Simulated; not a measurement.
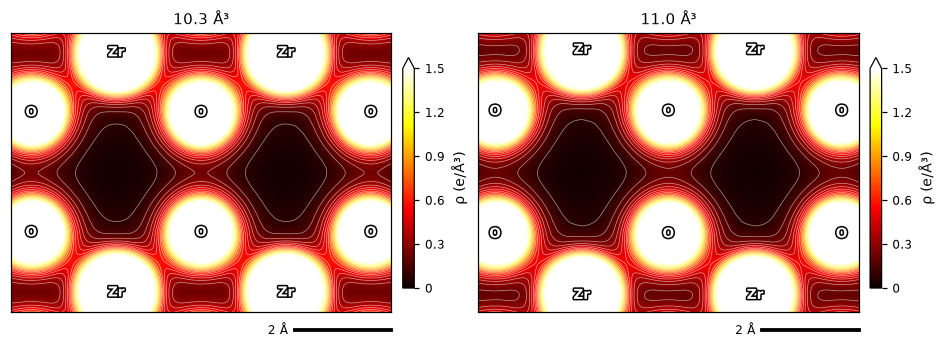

ZrO$_{2}$. The valence electron density of cells scaled evenly to different volumes (given per atom above each panel), on the (11̄0) plane of each (indices in the axes of the cell below), at one length scale and on one colour scale.

A structure from a database of computed crystals, not necessarily the ambient phase.

Theory: Kohn-Sham DFT of a periodic cell, PBEsol, built-in PAW.

The density is the valence pseudo-density of a PAW calculation; it isn't the true density close to the nuclei.

The largest cell:

```xyz
3
Lattice="0.0000 2.5451 2.5451 2.5451 0.0000 2.5451 2.5451 2.5451 0.0000" Properties=species:S:1:pos:R:3 pbc="T T T"
Zr    0.0000    0.0000    0.0000
O     3.8176    3.8176    3.8176
O     1.2725    1.2725    1.2725
```

| volume (Å³/atom) | Zr–O contact in the plane (Å) | ρ at its midpoint (e/Å³) | pressure (GPa) | gap on the mesh (eV) | 
| --- | --- | --- | --- | --- |
| 10.33 | 2.159 | 0.588 | 13.1 | 3.50 | 
| 10.55 | 2.174 | ? | ? | ? | 
| 10.99 | 2.204 | 0.531 | −3.8 | 3.34 | 

What values belong in the row with question marks?

Answer. Over the known rows ln ρ falls by 2.27 per Å of Zr–O distance (the line through the two), which gives 0.568 e/Å³ at 2.174 Å; the calculation gives 0.568 e/Å³. For the pressure, a straight line in volume between the neighbouring rows gives 7.5 GPa; the calculation gives 6.8, lower because pressure rises ever faster on compression. For the gap on the mesh, a straight line in volume between the neighbouring rows gives 3.45 eV; the calculation gives 3.45.

Timing: 3 timed runs behind this (PBEsol single point; inputs of 3 atoms) took 1.2 to 1.3 s of wall time each, on one thread of Intel Xeon at 2.3 GHz. Launch command: `dft run input.yaml --threads 1 --pin off --max-ram 3584MiB --backend cpu --events-out ev --progress --plain --runs-dir out`. The hosts were shared with other jobs. The program was a development build.
